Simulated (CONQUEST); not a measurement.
**Energy of CdS along an even scaling of the cell**

System: CdS (F-43m, 4 atoms in the cell).
Method: Kohn-Sham DFT of a periodic cell, LDA-GTH, PseudoDojo NC LDA, no spin polarisation (CONQUEST 1.3).

The 7 runs differ only in the geometry, by an even scaling of the cell at fixed fractional positions. The structure derives from an entry of the Crystallography Open Database.

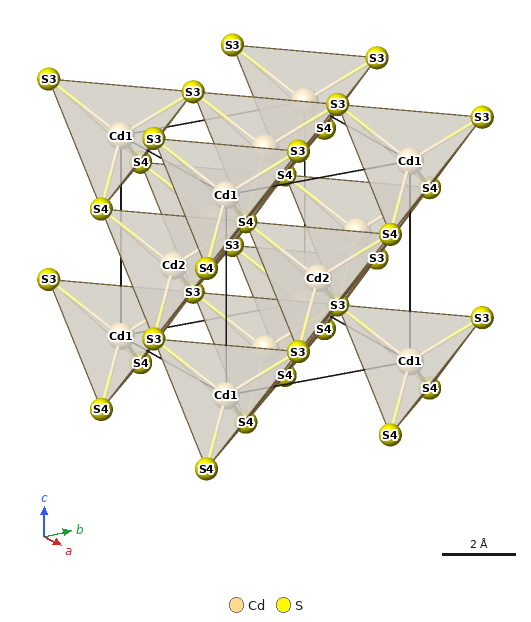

Figure 1. The structure of run 4 (polyhedral view of the cell 2 times as large as that of the calculation, set on its symmetry axes, seen at an oblique angle; polyhedra are completed across the faces of the cell; atoms are numbered from 1 in the order of the input).

**Input of run 4**
```
IO.Title CdS
IO.Coordinates coords.dat
IO.FractionalAtomicCoords T
IO.Iprint 2
IO.Iprint_init 1
General.NumberOfSpecies 2
General.PseudopotentialType hamann
General.FunctionalType 2
General.DifferentFunctional T
AtomMove.TypeOfRun static
AtomMove.FullStress T
Grid.PointsAlongX 32
Grid.PointsAlongY 32
Grid.PointsAlongZ 48
DM.SolutionMethod diagon
Diag.MPMesh T
Diag.GammaCentred T
Diag.MPMeshX 6
Diag.MPMeshY 6
Diag.MPMeshZ 4
Diag.kT 0.00367493
minE.SCTolerance 1e-6
Diag.SmearingType 1
Diag.MPOrder 1
SC.MaxIters 100
IO.AtomChargeOutput T
%block ChemicalSpeciesLabel
1 112.410 Cd
2 32.070 S
%endblock
```

Command:
```bash
Conquest
```

Lattice vectors (Å) and fractional positions of run 4:
```
   4.124554    0.000000    0.000000
   0.000000    4.124554    0.000000
   0.000000    0.000000    5.833000
Cd  0.000000  0.000000  0.000000
Cd  0.500000  0.500000  0.500000
S   0.000000  0.500000  0.250000
S   0.500000  0.000000  0.750000
```

Run 6 has the same physical settings and fractional positions; its lattice vectors (Å) are:
```
   4.178831    0.000000    0.000000
   0.000000    4.178831    0.000000
   0.000000    0.000000    5.909759
```

**Results, with one run withheld**

```tsv
run	volume per atom (Å³)	free energy per atom, from the lowest run given (meV)	pressure (GPa)	gap on the mesh (eV)
1	23.319	24.95	5.31	1.45
2	23.815	11.28	3.49	1.37
3	24.312	3.09	1.71	1.29
4	24.808	0.00	0.30	1.22
5	25.304	0.98	−0.91	1.15
6	25.800	?	?	?
7	26.296	13.57	−3.06	1.01
```

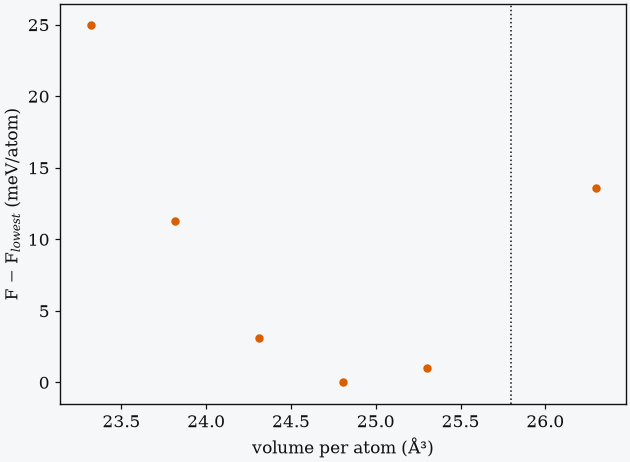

Figure 2. Free energy per atom of the runs given; the dotted line marks run 6.

Estimate the energy of run 6 from the others.

A cubic polynomial in V^(−2/3) (the Birch–Murnaghan form), fitted to the 6 runs given, misses them by at most 0.06 meV per atom. With x = V^(−2/3) − 0.11819 Å⁻², it reads F = 0.68232 + 1702.4 x + 8.6894e+05 x² + 8.0009e+06 x³ (meV per atom). At run 6 it gives 5.70 meV per atom, and the run itself gives 5.62. The slope of the fit gives a pressure −dF/dV of −2.06 GPa there, and the run prints −2.07 GPa. The fit has its minimum at 24.924 Å³ per atom, where V d²F/dV² gives 66.3 GPa: the bulk modulus at this level, since symmetry fixes the shape and the positions. The gap on the mesh goes, without turning, from 1.45 eV in run 1 to 1.01 eV in run 7; run 6 has 1.08 eV. These are gaps of this functional on this mesh, which can miss the band edges; they aren't the measured gap.

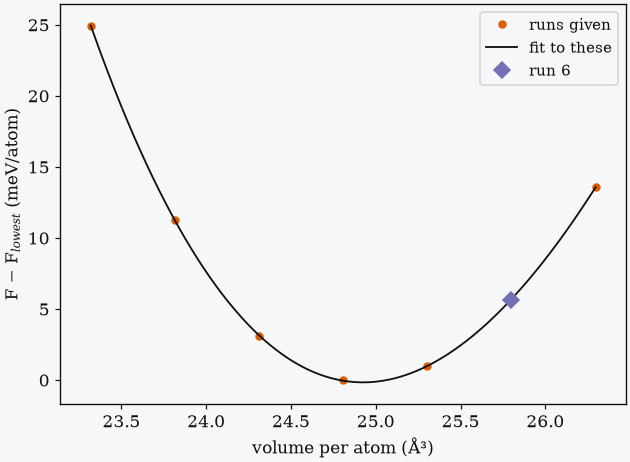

Figure 3. The fit and the withheld run.

**Some lines of the output (run 6)**
```
[...]
          DFT Total Energy                 :      -372.696713991240017 Ha
          Free Energy (E-TS)               :      -372.735198852501924 Ha
          DFT Total Energy                 :      -372.732912891220963 Ha
          Free Energy (E-TS)               :      -372.733893903133151 Ha
          DFT Total Energy                 :      -372.733612865660348 Ha
          Free Energy (E-TS)               :      -372.733632458738896 Ha
          DFT Total Energy                 :      -372.733638082694597 Ha
          Free Energy (E-TS)               :      -372.733628159244404 Ha
          DFT Total Energy                 :      -372.733639209102705 Ha
          Free Energy (E-TS)               :      -372.733628374182786 Ha
          DFT Total Energy                 :      -372.733639516796188 Ha
      | Free Energy as E-TS      =      -372.733628374182786 Ha
      |* DFT total energy        =      -372.733639516796188 Ha
    force: Average pressure:     -2.07356953 GPa
```

Notes: Also noted for this run: read_and_write: Functional in input file differs to pseudopotential but proceeding: 2 -1012. Points of doubt noted for this run: small atomic basis. With a small basis of atomic orbitals these values can differ much from converged plane-wave results.

Time and hardware: 7 timed runs behind this (LDA-GTH equation of state) took 8.9 to 9.9 s of wall time each (median 9 s), on one thread of AMD EPYC 9R45 (Zen 5). The hosts were shared with other jobs.
